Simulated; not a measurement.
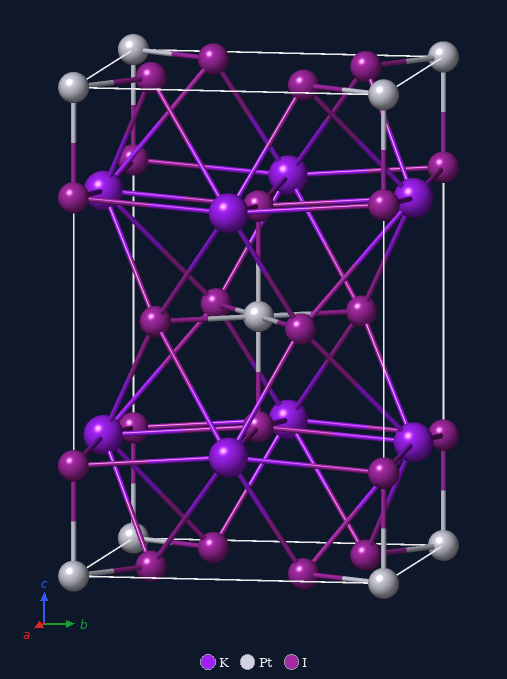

Ball-and-stick drawing of the structure, looking slightly off an axis. The edges of the conventional unit cell are marked.

K2PtI6, space group P4/mnc (No. 128), a = 7.658 Å, b = 7.658 Å, c = 11.941 Å, α = 90.00°, β = 90.00°, γ = 90.00°. Its origin is a structure listed in the Materials Project. Earlier steps of the study may have refined or changed the cell and positions. A calculation with the program used it as input.

This one geometry was computed with an electronic-structure code (DFT, plane waves, PAW) at five levels of theory: PBE, PBE0, r2SCAN, PBE with spin-orbit coupling and HSE06. It was relaxed beforehand with r2SCAN.

### How does the band gap change with the level of theory?

PBE with spin-orbit coupling: a gap of 0.65 eV, indirect, though the smallest direct gap is only 4 meV larger; PBE: a gap of 0.88 eV, indirect; r2SCAN: a gap of 1.07 eV, indirect; HSE06: a gap of 1.56 eV, indirect; PBE0: a gap of 2.22 eV, indirect.

### Collect the results in a table.

| level | cutoff (eV) | k-mesh of the run's cell | gap (eV) | pressure (GPa) |
| --- | --- | --- | --- | --- |
| PBE | 420 | 4×4×2 | 0.88 | 0.6 |
| PBE0 | 420 | 2×2×2 | 2.22 | -0.3 |
| r2SCAN | 500 | 4×4×2 | 1.07 | 0.0 |
| PBE with spin-orbit coupling | 420 | 4×4×2 | 0.65 | 0.8 |
| HSE06 | 420 | 2×2×2 | 1.56 | -0.3 |

Gaps are taken on the k-mesh, the band path or extra points of each run.

Time and hardware: 5 timed runs behind this (inputs of 18 atoms) needed 11 s to 2 min of wall time each (median 23 s), on one NVIDIA H100 GPU, with 2 threads of AMD EPYC 7R13 (Zen 3). Of these: PBE band structure, 11 s; r2SCAN single point, 13 s; HSE06 single point, 2 min; PBE0 single point, 2 min. The times give a sense of scale, and aren't a controlled comparison. The hosts were shared, so the times are rough. The program was a development build.
